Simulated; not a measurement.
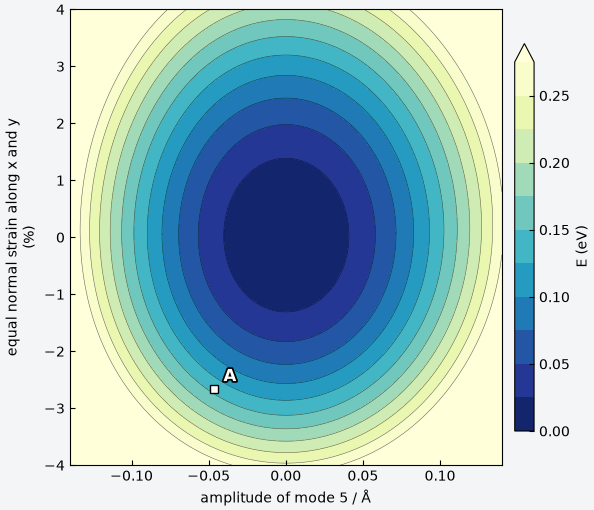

Ru (P6_3/mmc, No. 194; 2 atoms in the cell). 
- The energy is mapped over a normal mode and a strain (zone-centre modes of the 2-atom cell of this scan) (x along [1 0 0], y along [1 2 0], z along [0 0 1] of the conventional cell).
- First axis: amplitude of mode 5 (202 cm⁻¹), largest displacement in the unstrained cell. Second axis: equal normal strain along x and y.
- Nothing is relaxed (the pattern is fixed in fractional coordinates).
- Grid: 7 × 7 points.
- Points are written as (first, second).
- All energies are given in eV per cell relative to the lowest grid point.
- Theory: DFT PBEsol, scalar-relativistic, plane waves, PAW. Settings: cutoff 420 eV, k-mesh 18×18×10 in the order of the run's cell vectors, gaussian smearing 0.15 eV, no spin polarisation.

The picture shows filled contours, one colour for all values above the top of the scale, the point A. Between grid points the surface is interpolated.

### Which way does the force act at A, and how strong is it?

A, at (−0.047 Å, −2.67 %), is not a stationary point. The computed force is 1.5 eV for each Å towards larger values of the first coordinate and 0.085 eV for each 1 % towards larger values of the second coordinate.

PAW datasets: the set soft_1.

Run time: the run behind this (2 atoms in its input) took 5.6 min of wall time on one thread of Intel Xeon 6975P-C (Granite Rapids). Launch command: `dft run input.yaml --threads 1 --pin off --max-ram 2048MiB --backend cpu --events-out ev --progress --plain --runs-dir out`. The host was shared, and the program was a development build.
